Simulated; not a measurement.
NbN

Space group P-6m2; the calculation finds a residual pressure of about 17 GPa at this fixed cell. So large a residual pressure suggests that the database cell is idealised or belongs to other conditions.

```
CELL_PARAMETERS angstrom
2.94000 0.00000 0.00000
-1.47000 2.54611 0.00000
0.00000 0.00000 2.79000
ATOMIC_POSITIONS crystal
Nb 0.00000 0.00000 0.50000
N 0.66667 0.33333 0.00000
```

These are results of DFT PBE, scalar-relativistic, plane waves, PAW, not measurements.

> Predict the deformation density (crystal less neutral atoms): where will charge gather?

N–Nb (2.20 Å): Δρ is about zero at the midpoint (close to a masked core, so read it with care). Nb–Nb (2.79 Å): Δρ is +0.03 e/Å³ at the midpoint. Over the whole cell, outside the masked cores, the largest gain lies at the edge of the masked core of N, and the largest loss lies at the edge of the masked core of Nb. The rearranged charge, half the integral of |Δρ|, is about 0.31 e an atom. Bader charges: Nb +1.53 and N −1.53 e.

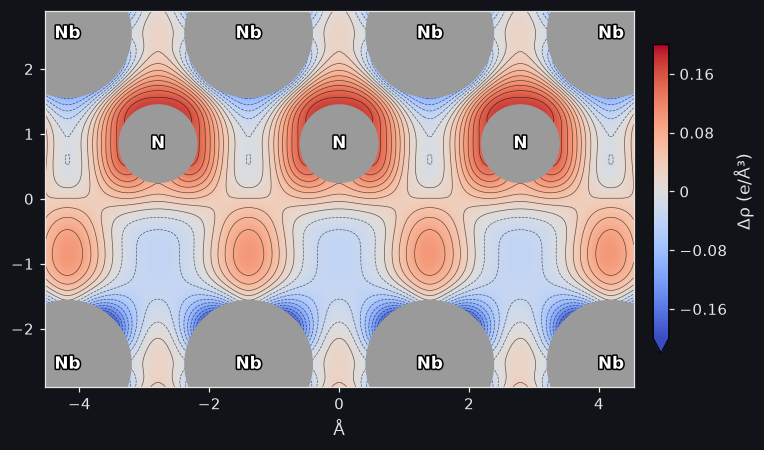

Computed deformation density: a map on the (110) plane of the conventional cell, with grey discs over the atomic cores.

Cores are masked to 1.0 Å (Nb) and 0.6 Å (N).

Core electrons are frozen (PAW), so the fields are smoothed inside the atomic spheres.

The run took 6.4 s on 2 threads of Arm Neoverse V2, on a shared host, peak memory 0.38 GiB.
